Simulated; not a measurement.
ZnSnO3

```
Zn Sn O
1.0
    -2.67114    4.62656    0.00000
     5.34229    0.00000    0.00000
     0.00000    0.00000  -14.20991
Zn Sn O
6 6 18
Direct
  0.00000 0.00000 0.71660
  0.33333 0.66667 0.38327
  0.66667 0.33333 0.04994
  0.33333 0.66667 0.88327
  0.66667 0.33333 0.54994
  0.00000 0.00000 0.21660
  0.00000 0.00000 0.99814
  0.33333 0.66667 0.66481
  0.66667 0.33333 0.33147
  0.66667 0.33333 0.83147
  0.00000 0.00000 0.49814
  0.33333 0.66667 0.16481
  0.63112 0.65552 0.76222
  0.96445 0.32219 0.42889
  0.29778 0.98885 0.09555
  0.02440 0.36888 0.76222
  0.35774 0.03555 0.42889
  0.69107 0.70222 0.09555
  0.34448 0.97560 0.76222
  0.67781 0.64226 0.42889
  0.01115 0.30893 0.09555
  0.67781 0.03555 0.92889
  0.01115 0.70222 0.59555
  0.34448 0.36888 0.26222
  0.96445 0.64226 0.92889
  0.29778 0.30893 0.59555
  0.63112 0.97560 0.26222
  0.35774 0.32219 0.92889
  0.69107 0.98885 0.59555
  0.02440 0.65552 0.26222
```

Space group R3c; a cell that goes back to a database of computed crystals (as listed there, or changed since), not necessarily the ambient phase.

Method: DFT PBE, scalar-relativistic, plane waves, PAW.

Question: What can the converged valence pseudo-density and electron localisation function tell about the bonding?

Answer: Zn–O (2.02 Å): the density is about 0.54 e/Å³ at the midpoint; the ELF peaks at about 0.85 in the valence shell of O, 0.6 Å from its nucleus, and is about 0.25 at the midpoint: no localised pair shows between them.
Sn–O (2.07 Å): ρ at the midpoint is about 0.65 e/Å³; the ELF peaks at about 0.80 in the valence shell of O, 0.6 Å from its nucleus, and is about 0.25 at the midpoint (no localised pair shows between them).
Sn–O (2.13 Å): ρ at the midpoint is about 0.57 e/Å³; the ELF peaks at about 0.80 in the valence shell of O, 0.6 Å from its nucleus, and is about 0.25 at the midpoint (no localised pair shows between them).

Question: Metal or insulator at this level of theory?

Answer: It is gapped, with a Kohn–Sham gap of 1.1 eV at the computed k-points (the band edges may lie off the mesh, which would make the gap smaller).

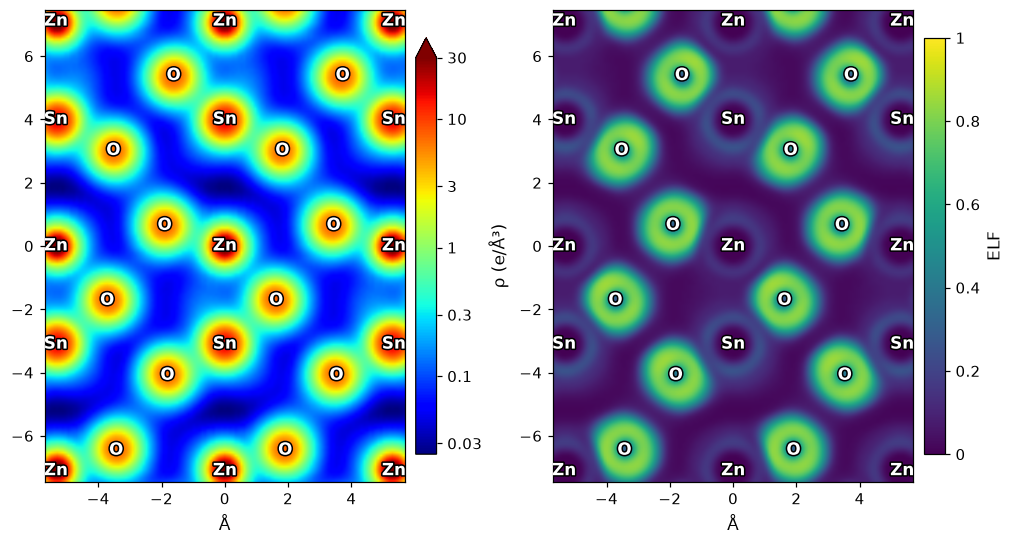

Computed valence pseudo-density and electron localisation function on the (100) plane of the conventional cell, in this order. 

The density is the valence pseudo-density of a PAW calculation; it isn't the true density close to the nuclei.

Timing: a run of the PBE cell relaxation behind this (10 atoms in its input) took 3 min of wall time on 2 threads of Arm Neoverse N1, with a peak memory of 0.54 GiB. The command was `dft run input.yaml --threads 2 --pin off --max-ram 5120MiB --backend cpu --events-out ev --progress --plain --runs-dir out`. The host was shared with other jobs. The program was a development build.
